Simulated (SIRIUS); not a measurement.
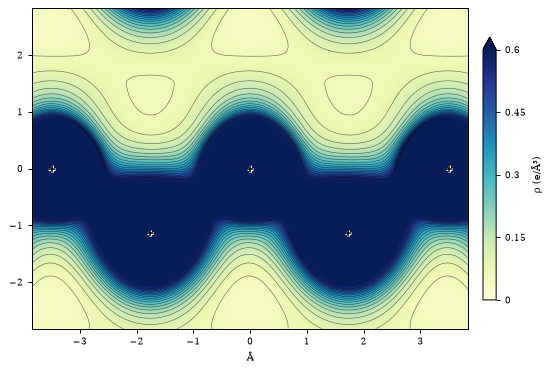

The electron density on a plane through atoms (crosses mark nuclei in the plane).

Method: Kohn-Sham DFT of a periodic cell, PBEsol, all-electron FP-LAPW in SIRIUS.

Candidates:
A. GaAs, a = 3.99 Å, b = 3.99 Å, c = 6.59 Å, α = 90.00°, β = 90.00°, γ = 120.00°. Space group P6₃mc; a cell that goes back to a database of computed crystals (as listed there, or changed since), not necessarily the ambient phase.
B. Si, a = 2.62 Å, b = 2.62 Å, c = 2.47 Å, α = 90.00°, β = 90.00°, γ = 120.00°. Space group P6/mmm; a cell that goes back to a database of computed crystals (as listed there, or changed since), not necessarily the ambient phase.
C. MnS, a = 3.50 Å, b = 3.50 Å, c = 3.50 Å, α = 60.00°, β = 60.00°, γ = 60.00°. Space group P1; a cell that goes back to a database of computed crystals (as listed there, or changed since), not necessarily the ambient phase; not relaxed (largest force 1.4 eV/Å); spin-polarised.

**Which system is this?**

Candidate C: MnS on the (101̄) plane of the conventional cell, which holds Mn and S. Mn–S (2.07 Å): ρ is about 0.89 e/Å³ halfway.

Timing: 3 timed runs behind this (PBEsol single point) needed 25 s to 7.9 min of wall time each, on one thread of various Intel Xeon processors. The hosts were shared, so the times are rough.
